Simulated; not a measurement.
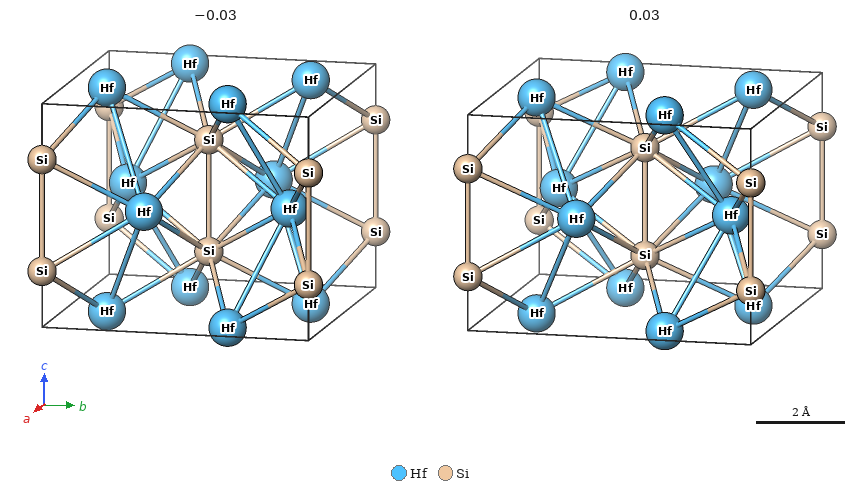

A crystal of Hf₂Si (set up in I4/mcm), under biaxial strain in the a–b plane (c and atoms relaxed), with energies (extrapolated to zero smearing) counted from the relaxed crystal, which is the row at zero. The picture shows the first and the last member. A ball-and-stick model of the cell of the calculation, seen slightly off an axis.

Computed with an electronic-structure code: DFT PBEsol, scalar-relativistic, plane waves, PAW. (plane-wave cutoff 420 eV; k-point mesh 6 × 6 × 8; occupations gaussian; smearing width 0.1 eV; no spin polarisation; force threshold 0.008 eV/Å)

| strain | energy (meV/atom) | a (Å) | c (Å) |
| --- | --- | --- | --- |
| −0.03 | 32.91 | 6.315 | 5.243 |
| −0.02 | 14.42 | 6.380 | 5.207 |
| −0.01 | 3.59 | 6.446 | 5.174 |
| 0.0 | 0.00 | 6.511 | 5.143 |
| 0.01 | ? | ? | ? |
| 0.02 | 13.30 | 6.641 | 5.086 |
| 0.03 | 29.66 | 6.706 | 5.061 |

Estimate the missing row from the others, and compare with the calculation.

A parabola through three neighbouring rows (0.0, 0.02, 0.03) gives, with Lagrange weights, (0.3333)(0.00) + (1.0000)(13.30) + (−0.3333)(29.66) = 3.41 meV/atom. The calculation gives 3.31 meV/atom (a = 6.576 Å, c = 5.113 Å). The estimate is 0.10 meV/atom too high. From the first member to the last: Hf–Hf 3.369 → 3.581 Å, Hf–Hf 2.805 → 2.962 Å, Hf–Si 2.719 → 2.831 Å.

The whole series:

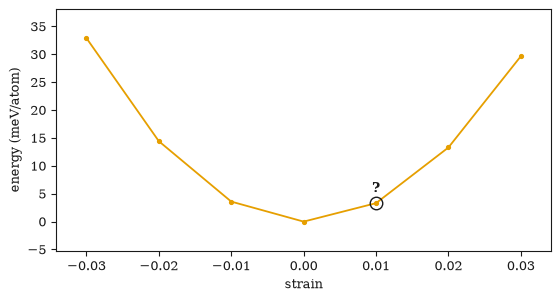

Whether another phase lies lower wasn't checked.

Wall-clock times with 12 atoms in the input, where recorded: PBEsol single point, 72 s on one thread of Arm Neoverse V2; PBEsol cell relaxation (6 runs), 97 s to 4.3 min each on one thread of Intel Xeon 6975P-C (Granite Rapids). Launch command: `dft run input.yaml --threads 1 --pin off --max-ram 2560MiB --backend cpu --events-out ev --progress --plain --runs-dir out`. Each time covers all that its run computed. The hosts were shared, so the times are rough. The program was a development build.
